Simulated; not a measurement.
MgCl2 (space group R-3m, No. 166): the geometry relaxed at a target pressure of 1 GPa with DFT PBE, scalar-relativistic, plane waves, PAW.

```cif
data_structure
_symmetry_space_group_name_H-M 'R-3m:H'
_symmetry_Int_Tables_number 166
_cell_length_a 3.6450
_cell_length_b 3.6450
_cell_length_c 18.0532
_cell_angle_alpha 90.000
_cell_angle_beta 90.000
_cell_angle_gamma 120.000
_cell_volume 207.72
loop_
_atom_site_label
_atom_site_type_symbol
_atom_site_symmetry_multiplicity
_atom_site_Wyckoff_symbol
_atom_site_fract_x
_atom_site_fract_y
_atom_site_fract_z
_atom_site_occupancy
Mg1 Mg 3 a 0.00000 0.00000 0.00000 1
Cl1 Cl 6 c 0.00000 0.00000 0.25724 1
```

Bonds are taken as Cl–Mg below 2.8 Å. Atoms with one bond or none are removed and atoms with two bonds are replaced by edges, until no such atom is left.

What net does this leave?

The result is a binodal (3,6)-connected, two-periodic (layers) net: Cl is a 3-connected node; Mg is a 6-connected node, in the ratio 2:1. It is the kgd net, known from the layers of CdI2 (1T type). The layers lie parallel to (001).

| node | links | point symbol | coordination sequence |
| --- | --- | --- | --- |
| Cl | 3 | 4^3 | 3 12 9 24 15 36 21 48 27 60 |
| Mg | 6 | 4^6.6^6.8^3 | 6 6 18 12 30 18 42 24 54 30 |

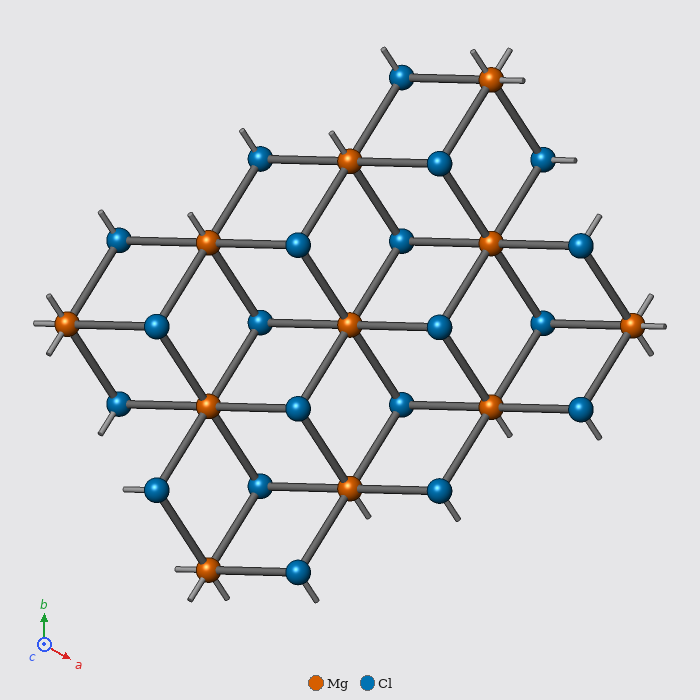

Nodes are coloured by topological kind. One layer is drawn. Edges to nodes outside the piece are drawn as stubs.

Cost: the run behind this (3 atoms in its input) took 42 s of wall time on one thread (processor not recorded). Command: `dft run input.yaml --threads 1 --pin off --max-ram 1331MiB --backend cpu --events-out ev --progress --plain --runs-dir out`. The program was a development build.
